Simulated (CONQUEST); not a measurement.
PbSe: molecular dynamics (part 1 of 2)

System: PbSe (4 atoms in the cell).
Method: Kohn-Sham DFT of a periodic cell, PBEint, PseudoDojo NC LDA, no spin polarisation (CONQUEST 1.3).

The structure derives from an entry of the Crystallography Open Database. It belongs to a series of runs on one base structure; here: atoms moved at random by about 0.1 A.

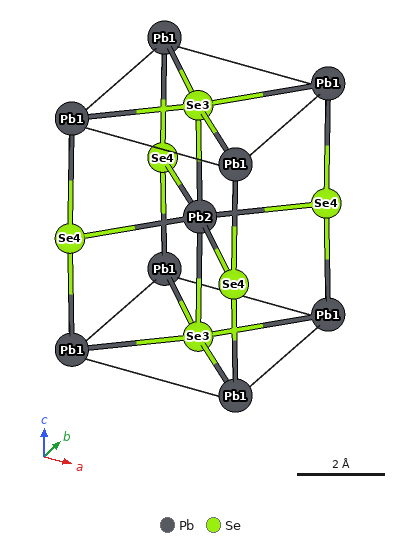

The input geometry (ball-and-stick view of the cell of the calculation, seen at an oblique angle; atoms are numbered from 1 in the order of the input).

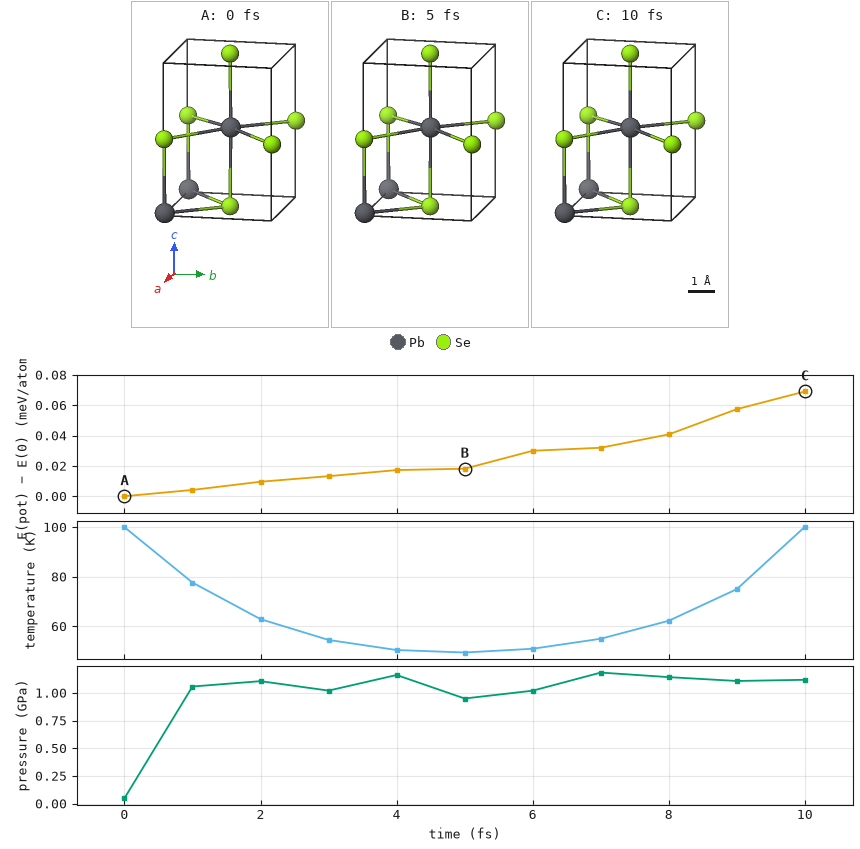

Frames of the molecular dynamics (ball-and-stick, simulation cell, seen slightly off an axis) above the curves, on which the letters mark them. The trajectory kept here has 11 frames over 10 fs. The temperature starts at 100 K, ranges from 49 to 100 K and averages 65 K over the second half. The potential energy ends 0.1 meV/atom above its first value. The conserved quantity stays within 5.8 meV/atom. With the common drift removed, the root-mean-square displacement is 0.01 Å.

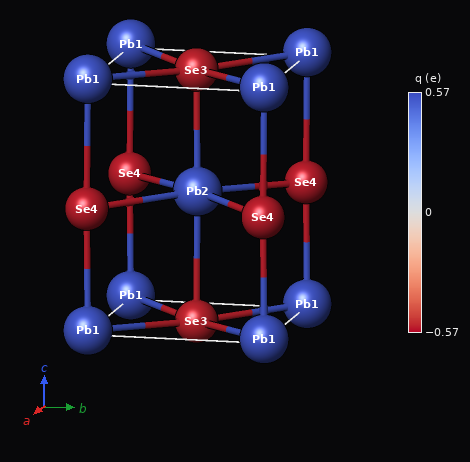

Mulliken charges, as the colour of each atom (ball-and-stick view of the cell of the calculation, seen slightly off an axis; atoms are numbered from 1 in the order of the input). By element: Pb +0.54 and Se −0.54 e.

The input and output of the run follow.

The input
```
IO.Title PbSe
IO.Coordinates coords.dat
IO.FractionalAtomicCoords F
IO.Iprint 2
IO.Iprint_init 1
General.NumberOfSpecies 2
General.PseudopotentialType hamann
General.FunctionalType -60062
General.DifferentFunctional T
AtomMove.TypeOfRun md
Grid.GridCutoff 80
DM.SolutionMethod diagon
Diag.MPMesh T
Diag.GammaCentred T
Diag.MPMeshX 4
Diag.MPMeshY 4
Diag.MPMeshZ 3
Diag.kT 0.00099223
minE.SCTolerance 1e-5
SC.MaxIters 100
IO.AtomChargeOutput T
AtomMove.NumSteps 10
AtomMove.WriteExtXYZ T
AtomMove.OutputFreq 1
AtomMove.WriteXSF F
AtomMove.IonTemperature 100
AtomMove.Timestep 1
MD.Ensemble nvt
General.RNGSeed 33
MD.Thermostat nhc
MD.tauT 20
%block ChemicalSpeciesLabel
1 207.200 Pb
2 78.960 Se
%endblock
```

Launched with:
```bash
Conquest
```

The program's output
```
Simulation cell dimensions:     8.1795 a0 x     8.1795 a0 x    11.5676 a0

      Atomic coordinates (a0)
         Atom         X         Y         Z  Species
            1    0.0180    0.1061    0.2017        1
            2    4.1077    4.1958    5.9855        1
            3    4.0501    4.1300   11.5675        2
            4    8.1399    0.0403    5.7838        2

         Monkhorst-Pack mesh:   4 x   4 x   3 gamma-centred
        This calculation includes non-local pseudopotentials,
         with a maximum core radius of      7.45175116

    Job title: PbSe
    Job to be run: NVT MD run for    10 steps
      Initial ion temperature:   100.000K

    Ground state search:
      Support functions represented with PAO basis
      1:1 PAO to SF mapping
      Non-spin-polarised electrons
      Solving for the K matrix using diagonalisation
      Using Fermi-Dirac smearing

    Integration grid size:     36 x   36 x   48

    Integration grid spacing:  0.227 a0 x 0.227 a0 x 0.241 a0

    Number of species:  2
    --------------------------------------------------------
    |   #  mass (au)  Charge (e)  SF Rad (a0)  NSF  Label  |
    --------------------------------------------------------
    |   1    207.200      14.000        7.712   18  Pb     |
    |   2     78.960      16.000        6.748   18  Se     |
    --------------------------------------------------------
          SCF tolerance:                 0.00001000
          SCF iterations:               100

    LibXC version:  6. 2. 2
    Using the GGA functional PBE for hybrid interfaces
    Using the GGA functional PBE for hybrid interfaces

           radial cut-off to be used is taken to be max PAO cut-off radius for this species:    7.451751

           greatest ang. mom. for making density from PAOs:  2

           radial cut-off to be used is taken to be max PAO cut-off radius for this species:    6.366323

           greatest ang. mom. for making density from PAOs:  2
    Minimum blocs/proc is      972. Maximum blocs/proc is      972
    set_atom_dens: In set_atomic_density, electrons :      60.000000000000
 matrix_size & matrix_size_padH =           72          72

    Screened ion int: energy:    -291.302204210883 Ha

    md_run: starting MD run with     10 steps
    init_md: MD ensemble is nvt
    init_vel: initial kinetic energy is     100.000 K
    init_thermo: starting
    init_nhc: Parameters:
       Number of NHC thermostats n_nhc =          5
       NHC velocity drag factor t_drag =      1.00000000
       Multiple time step order  n_mts =          1
       Yoshida-Suzuki order      n_ys  =          1
      YS time steps:          1.00
      ion  NHC masses:    0.038503    0.003209    0.003209    0.003209    0.003209
    init_thermo: Thermostat type: nhc
    init_thermo: Extended system: T
    init_thermo:Target temperature        T_ext =     100.00
    init_thermo:Coupling time period      tau_T =      20.00
    init_baro:Barostat type:   none
    init_baro:Extended system: T
      PulayMixSC: Starting Pulay mixing, A_up =  0.500 A_dn =  0.500
      PulayMixSC: Spin non-polarised calculation.
          Harris-Foulkes Energy            :      -383.205624164192500 Ha
      PulayMixSC: Pulay iteration     1 residual:              0.10774E-02
          Harris-Foulkes Energy            :      -383.190038523253975 Ha
      PulayMixSC: Pulay iteration     2 residual:              0.46125E-03
          Harris-Foulkes Energy            :      -383.188786985203706 Ha
      PulayMixSC: Pulay iteration     3 residual:              0.18783E-03
          Harris-Foulkes Energy            :      -383.188686277624981 Ha
      PulayMixSC: Pulay iteration     4 residual:              0.29884E-04
          Harris-Foulkes Energy            :      -383.188684585494173 Ha
      PulayMixSC: Pulay iteration     5 residual:              0.53384E-05
      PulayMixSC: Reached SCF tolerance of  0.53384E-05 after      5 iterations
      | Number of electrons      =        60.000069
      |* Harris-Foulkes energy   =      -383.188684585494173 Ha
      |* DFT total energy        =      -383.188684668681333 Ha

      force: Maximum force :        0.00276108(Ha/a0) on atom         2 in z direction
      force: Force Residual:        0.00278386 Ha/a0
      force: Total stress:         -1.49533141    -1.53958972    -0.06913319 GPa
      force: Average pressure:      1.03468478 GPa

      get_E_and_F: Change in energy during last step of electronic optimisation:  0.16921E-05

    MD step:      0 KE:         0.00190006 Ha IntEnergy:        -383.18868459 Ha TotalEnergy:        -383.18678453 Ha
    Ionic temperature       :    100.00000000 K
    write_md_data: starting

    md_run: iteration     1
    integrate_pt: first call
    update_pos_and_box: starting

    Screened ion int: energy:    -291.302168628135 Ha

      PulayMixSC: Starting Pulay mixing, A_up =  0.500 A_dn =  0.500
      PulayMixSC: Spin non-polarised calculation.
          Harris-Foulkes Energy            :      -383.188683974507569 Ha
      PulayMixSC: Pulay iteration     1 residual:              0.31166E-05
      PulayMixSC: reached SCF residual of  0.31166E-05 after      1 iterations
      | Number of electrons      =        60.000000
      |* Harris-Foulkes energy   =      -383.188683974507569 Ha
      |* DFT total energy        =      -383.188683768743658 Ha

      force: Maximum force :        0.00286056(Ha/a0) on atom         2 in z direction
      force: Force Residual:        0.00293671 Ha/a0
      force: Total stress:         -1.46748697    -1.50611307    -0.08667395 GPa
      force: Average pressure:      1.02009133 GPa

      get_E_and_F: Change in energy during last step of electronic optimisation: -0.38319E+03
    integrate_pt: second call

    MD step:      1 KE:         0.00167185 Ha IntEnergy:        -383.18868397 Ha TotalEnergy:        -383.18701212 Ha
    Ionic temperature       :     87.98942426 K
    Maximum force:               0.00286056 Ha/a0
    Force Residual:              0.00293671 Ha/a0
    Energy change:               0.00000061 Ha
    Conserved quantity H'   :   -383.18658989 Ha
    Components of conserved quantity
    Kinetic energy          :      0.00167185 Ha
    Potential energy        :   -383.18868397 Ha
    Nose-Hoover energy      :      0.00084965 Ha

      Simulation cell dimensions:     8.1795 a0 x     8.1795 a0 x    11.5676 a0

      Atomic coordinates (a0)
         Atom         X         Y         Z  Species
            1    0.0172    0.1068    0.2029        1
            2    4.1095    4.1938    5.9845        1
            3    4.0497    4.1315   11.5670        2
            4    8.1376    0.0421    5.7833        2
    get_T_and_KE: KE:     0.001475 Ha
    get_T_and_KE: T:     77.637665 K
    get_P_and_stress:  P:     1.057477 GPa
    get_P_and_stress: PV:     0.000000 Ha
    write_md_data: starting

    md_run: iteration     2
    integrate_pt: first call
    update_pos_and_box: starting

    Screened ion int: energy:    -291.302134741354 Ha

      PulayMixSC: Starting Pulay mixing, A_up =  0.500 A_dn =  0.500
      PulayMixSC: Spin non-polarised calculation.
          Harris-Foulkes Energy            :      -383.188683180371413 Ha
      PulayMixSC: Pulay iteration     1 residual:              0.25920E-05
      PulayMixSC: reached SCF residual of  0.25920E-05 after      1 iterations
      | Number of electrons      =        60.000000
      |* Harris-Foulkes energy   =      -383.188683180371413 Ha
      |* DFT total energy        =      -383.188682990375412 Ha

      force: Maximum force :        0.00292301(Ha/a0) on atom         2 in z direction
      force: Force Residual:        0.00285452 Ha/a0
      force: Total stress:         -1.51905630    -1.55805399    -0.14970184 GPa
      force: Average pressure:      1.07560404 GPa

      get_E_and_F: Change in energy during last step of electronic optimisation: -0.38319E+03
    integrate_pt: second call

    MD step:      2 KE:         0.00131907 Ha IntEnergy:        -383.18868318 Ha TotalEnergy:        -383.18736411 Ha
    Ionic temperature       :     69.42260228 K
    Maximum force:               0.00292301 Ha/a0
    Force Residual:              0.00285452 Ha/a0
    Energy change:               0.00000079 Ha
    Conserved quantity H'   :   -383.18651446 Ha
    Components of conserved quantity
    Kinetic energy          :      0.00131907 Ha
    Potential energy        :   -383.18868318 Ha
    Nose-Hoover energy      :      0.00114031 Ha

      Simulation cell dimensions:     8.1795 a0 x     8.1795 a0 x    11.5676 a0

      Atomic coordinates (a0)
         Atom         X         Y         Z  Species
            1    0.0165    0.1074    0.2041        1
            2    4.1111    4.1920    5.9837        1
            3    4.0493    4.1329   11.5666        2
            4    8.1356    0.0438    5.7830        2
    get_T_and_KE: KE:     0.001195 Ha
    get_T_and_KE: T:     62.898766 K
    get_P_and_stress:  P:     1.105893 GPa
    get_P_and_stress: PV:     0.000000 Ha
    write_md_data: starting

    md_run: iteration     3
    integrate_pt: first call
    update_pos_and_box: starting

    Screened ion int: energy:    -291.302102614738 Ha

      PulayMixSC: Starting Pulay mixing, A_up =  0.500 A_dn =  0.500
      PulayMixSC: Spin non-polarised calculation.
          Harris-Foulkes Energy            :      -383.188682641464197 Ha
      PulayMixSC: Pulay iteration     1 residual:              0.41953E-05
      PulayMixSC: reached SCF residual of  0.41953E-05 after      1 iterations
      | Number of electrons      =        60.000000
      |* Harris-Foulkes energy   =      -383.188682641464197 Ha
      |* DFT total energy        =      -383.188682080793910 Ha

      force: Maximum force :        0.00281256(Ha/a0) on atom         1 in z direction
      force: Force Residual:        0.00290065 Ha/a0
      force: Total stress:         -1.43544903    -1.46994369    -0.07770376 GPa
      force: Average pressure:      0.99436549 GPa

      get_E_and_F: Change in energy during last step of electronic optimisation: -0.38319E+03
    integrate_pt: second call

    MD step:      3 KE:         0.00110400 Ha IntEnergy:        -383.18868264 Ha TotalEnergy:        -383.18757864 Ha
    Ionic temperature       :     58.10341402 K
    Maximum force:               0.00281256 Ha/a0
    Force Residual:              0.00290065 Ha/a0
    Energy change:               0.00000054 Ha
    Conserved quantity H'   :   -383.18643833 Ha
    Components of conserved quantity
    Kinetic energy          :      0.00110400 Ha
    Potential energy        :   -383.18868264 Ha
    Nose-Hoover energy      :      0.00131405 Ha

      Simulation cell dimensions:     8.1795 a0 x     8.1795 a0 x    11.5676 a0

      Atomic coordinates (a0)
         Atom         X         Y         Z  Species
            1    0.0159    0.1079    0.2051        1
            2    4.1125    4.1904    5.9830        1
            3    4.0489    4.1342   11.5662        2
            4    8.1338    0.0454    5.7827        2
    get_T_and_KE: KE:     0.001036 Ha
    get_T_and_KE: T:     54.499663 K
    get_P_and_stress:  P:     1.020609 GPa
    get_P_and_stress: PV:     0.000000 Ha
    write_md_data: starting

    md_run: iteration     4
    integrate_pt: first call
    update_pos_and_box: starting

    Screened ion int: energy:    -291.302071583295 Ha

      PulayMixSC: Starting Pulay mixing, A_up =  0.500 A_dn =  0.500
      PulayMixSC: Spin non-polarised calculation.
          Harris-Foulkes Energy            :      -383.188682051008129 Ha
      PulayMixSC: Pulay iteration     1 residual:              0.57315E-05
      PulayMixSC: reached SCF residual of  0.57315E-05 after      1 iterations
      | Number of electrons      =        60.000000
      |* Harris-Foulkes energy   =      -383.188682051008129 Ha
      |* DFT total energy        =      -383.188680893439312 Ha

      force: Maximum force :        0.00305180(Ha/a0) on atom         2 in z direction
      force: Force Residual:        0.00292190 Ha/a0
      force: Total stress:         -1.57765194    -1.61295386    -0.22107482 GPa
      force: Average pressure:      1.13722687 GPa

      get_E_and_F: Change in energy during last step of electronic optimisation: -0.38319E+03
    integrate_pt: second call

    MD step:      4 KE:         0.00098942 Ha IntEnergy:        -383.18868205 Ha TotalEnergy:        -383.18769263 Ha
    Ionic temperature       :     52.07312400 K
    Maximum force:               0.00305180 Ha/a0
    Force Residual:              0.00292190 Ha/a0
    Energy change:               0.00000059 Ha
    Conserved quantity H'   :   -383.18637858 Ha
    Components of conserved quantity
    Kinetic energy          :      0.00098942 Ha
    Potential energy        :   -383.18868205 Ha
    Nose-Hoover energy      :      0.00140545 Ha

      Simulation cell dimensions:     8.1795 a0 x     8.1795 a0 x    11.5676 a0

      Atomic coordinates (a0)
         Atom         X         Y         Z  Species
            1    0.0153    0.1085    0.2060        1
            2    4.1139    4.1888    5.9822        1
            3    4.0486    4.1354   11.5659        2
            4    8.1320    0.0469    5.7824        2
    get_T_and_KE: KE:     0.000958 Ha
    get_T_and_KE: T:     50.437049 K
    get_P_and_stress:  P:     1.161515 GPa
    get_P_and_stress: PV:     0.000000 Ha
    write_md_data: starting

    md_run: iteration     5
    integrate_pt: first call
    update_pos_and_box: starting

    Screened ion int: energy:    -291.302041156736 Ha

      PulayMixSC: Starting Pulay mixing, A_up =  0.500 A_dn =  0.500
      PulayMixSC: Spin non-polarised calculation.
          Harris-Foulkes Energy            :      -383.188681918087866 Ha
      PulayMixSC: Pulay iteration     1 residual:              0.91694E-05
      PulayMixSC: reached SCF residual of  0.91694E-05 after      1 iterations
      | Number of electrons      =        60.000000
      |* Harris-Foulkes energy   =      -383.188681918087866 Ha
      |* DFT total energy        =      -383.188678854935802 Ha

      force: Maximum force :        0.00311918(Ha/a0) on atom         1 in z direction
      force: Force Residual:        0.00288758 Ha/a0
      force: Total stress:         -1.37045304    -1.40338706    -0.00272626 GPa
      force: Average pressure:      0.92552212 GPa

      get_E_and_F: Change in energy during last step of electronic optimisation: -0.38319E+03
    integrate_pt: second call

    MD step:      5 KE:         0.00094334 Ha IntEnergy:        -383.18868192 Ha TotalEnergy:        -383.18773857 Ha
    Ionic temperature       :     49.64811682 K
    Maximum force:               0.00311918 Ha/a0
    Force Residual:              0.00288758 Ha/a0
    Energy change:               0.00000013 Ha
    Conserved quantity H'   :   -383.18633313 Ha
    Components of conserved quantity
    Kinetic energy          :      0.00094334 Ha
    Potential energy        :   -383.18868192 Ha
    Nose-Hoover energy      :      0.00144704 Ha

      Simulation cell dimensions:     8.1795 a0 x     8.1795 a0 x    11.5676 a0

      Atomic coordinates (a0)
         Atom         X         Y         Z  Species
            1    0.0148    0.1090    0.2069        1
            2    4.1152    4.1873    5.9815        1
            3    4.0483    4.1366   11.5656        2
            4    8.1304    0.0483    5.7822        2
    get_T_and_KE: KE:     0.000939 Ha
    get_T_and_KE: T:     49.436926 K
    get_P_and_stress:  P:     0.949328 GPa
    get_P_and_stress: PV:     0.000000 Ha
    write_md_data: starting

    md_run: iteration     6
    integrate_pt: first call
    update_pos_and_box: starting

    Screened ion int: energy:    -291.302010364209 Ha
```
